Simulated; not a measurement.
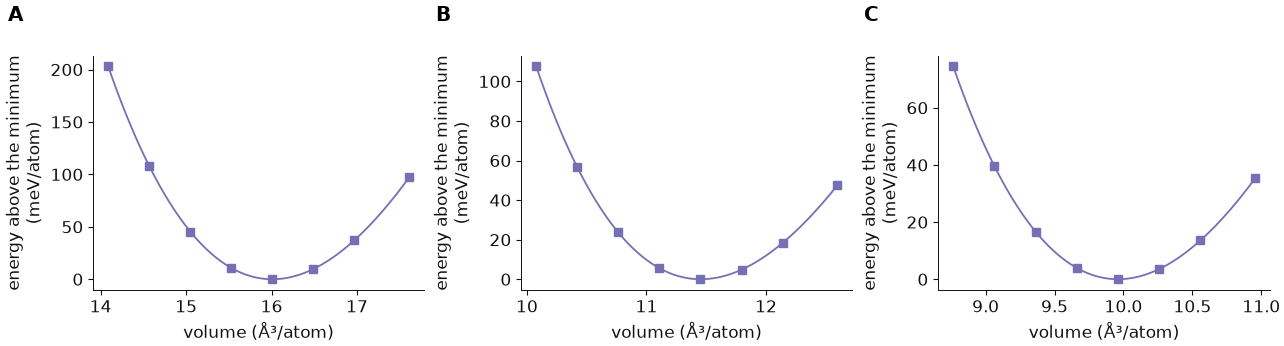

Each panel shows the energy above the minimum against volume for one of these solids: Cu, P6_3/mmc (No. 194); MgO₂, R-3m (No. 166); Ta₂Si, I4/mcm (No. 140).

Calculation: third-order Birch-Murnaghan fit to density functional energies at scaled volumes of the given relaxed cell, shape and atoms relaxed at each volume (as far as symmetry leaves them free); energies count from the fitted minimum; plane waves with PAW datasets, Γ-centred k mesh. Level: r2SCAN, no spin polarisation.

Match the panels to the solids.

Answer. A is Ta₂Si (energy above the minimum from 0.0 meV/atom to 203.0 meV/atom, V0 16.01 Å³/atom, B0 228 GPa); B is Cu (energy above the minimum from 0.0 meV/atom to 107.6 meV/atom, V0 11.45 Å³/atom, B0 161 GPa); C is MgO₂ (energy above the minimum from 0.0 meV/atom to 74.5 meV/atom, V0 9.96 Å³/atom, B0 134 GPa).

Run times: 24 of the runs behind this (inputs of 2 to 6 atoms) took 12 s to 2.9 min of wall time each (median 44 s), on one thread of various AMD EPYC and Intel Xeon processors. The hosts were shared with other jobs. The program was a development build.
